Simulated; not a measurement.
# B24AsN23 (cell charge +1, with a compensating background) (cell with a defect): what the fields show

```
CELL_PARAMETERS angstrom
-6.26528 -3.61726 3.29488
-7.51834 1.44691 -3.29488
-2.50611 -7.23453 -3.29488
ATOMIC_POSITIONS crystal
B 0.01144 0.99295 0.99295
B 0.82675 0.79564 0.04605
B 0.82675 0.04605 0.79564
B 0.65567 0.58841 0.08972
B 0.19141 0.19111 0.94713
B 0.64054 0.84953 0.84953
B 0.14967 0.45940 0.74852
B 0.65567 0.08972 0.58841
B 0.14967 0.74852 0.45940
B 0.19141 0.94713 0.19111
B 0.50315 0.37332 0.12510
B 0.48963 0.63034 0.88183
B 0.00873 0.24237 0.74491
B 0.48963 0.88183 0.63034
B 0.96066 0.50398 0.50398
B 0.50315 0.12510 0.37332
B 0.00873 0.74491 0.24237
B 0.35217 0.40563 0.91143
B 0.33845 0.66511 0.66511
B 0.84780 0.27641 0.52981
B 0.35217 0.91143 0.40563
B 0.84780 0.52981 0.27641
B 0.67143 0.32965 0.32965
B 0.34964 0.15817 0.15817
As 0.95946 0.64886 0.64886
N 0.95476 0.33283 0.58844
N 0.95476 0.58844 0.33283
N 0.77894 0.13422 0.63782
N 0.29083 0.76336 0.50737
N 0.79393 0.37691 0.37691
N 0.29787 0.00366 0.25175
N 0.77894 0.63782 0.13422
N 0.29787 0.25175 0.00366
N 0.29083 0.50737 0.76336
N 0.58296 0.94817 0.69639
N 0.60946 0.18203 0.43165
N 0.12402 0.80252 0.29295
N 0.60946 0.43165 0.18203
N 0.13428 0.04083 0.04083
N 0.58296 0.69639 0.94817
N 0.12402 0.29295 0.80252
N 0.45098 0.97122 0.46935
N 0.45163 0.21889 0.21889
N 0.95029 0.84351 0.09281
N 0.45098 0.46935 0.97122
N 0.95029 0.09281 0.84351
N 0.75397 0.90478 0.90478
N 0.44223 0.72448 0.72448
```

Spin-polarised.

Theory: DFT PBE+D3(BJ), scalar-relativistic, plane waves, PAW.

Core electrons are frozen (PAW), and the valence fields are smoothed inside the atomic spheres.

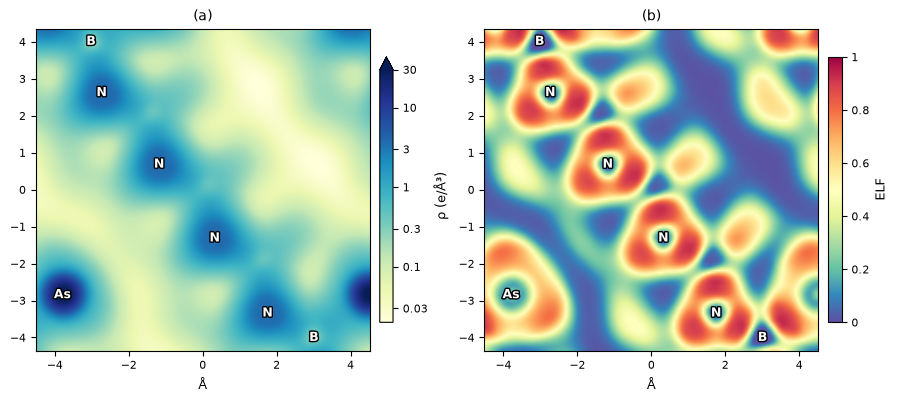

Figure 1. (a) valence pseudo-density; (b) ELF on the (100) plane of the calculation cell.

What does the map show?

Atoms in the plane: B, As and N. Atoms just off the plane (B, 0.3 Å away) can leave unmarked features too. B–N (1.42 Å): ρ at the midpoint is about 1.9 e/Å³; the ELF peaks at about 0.95 between the atoms; a polar covalent bond. Between the atoms the lowest density in this plane is 0.02 e/Å³.

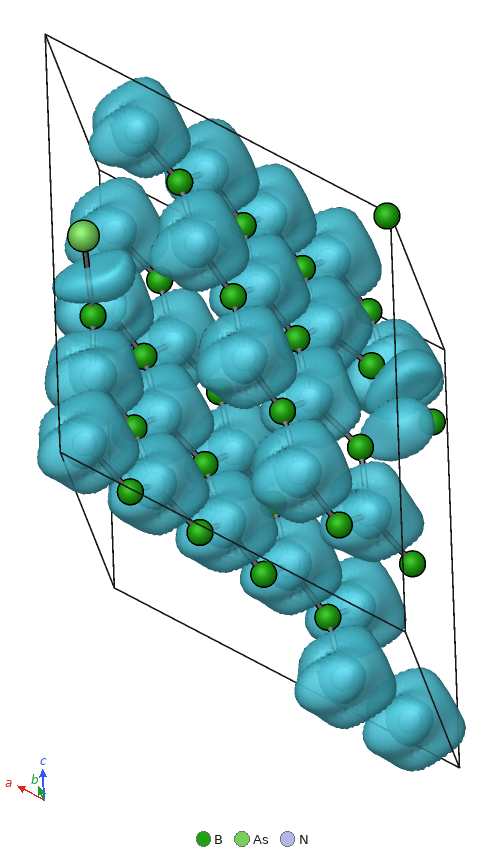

Figure 2. Isosurface of the ELF at 0.7 (cyan), seen at an oblique angle. Only the valence region is drawn (cores and ρ < 0.01 e/Å³ removed). Sticks mark near contacts.

Where are the electrons localised?

At this value the surface marks out three regions between bonded As–B atoms (shared pairs) and 23 regions on N in which the atom's valence shell and bonds are merged, counted in one cell of 48 atoms. Any copies at cell faces, edges or corners count once. Profiles from the grid: B–As (1.92 Å): the ELF peaks at about 0.95 between the atoms, as expected for localised, covalent bonding.

Metal or insulator at this level of theory?

It is gapped, with a Kohn–Sham gap of 0.26 eV on the k-point mesh, an upper bound to the gap of this method.

Time and hardware: the PBE+D3(BJ) relaxation behind this (48 atoms in its input) needed 9.1 min of wall time on 4 threads of Arm Neoverse V1, with a peak memory of 2.2 GiB. Launch command: `dft run input.yaml --threads 4 --pin off --max-ram 8192MiB --backend cpu --events-out ev --progress --plain --runs-dir out`. The host was shared, and the program was a development build.
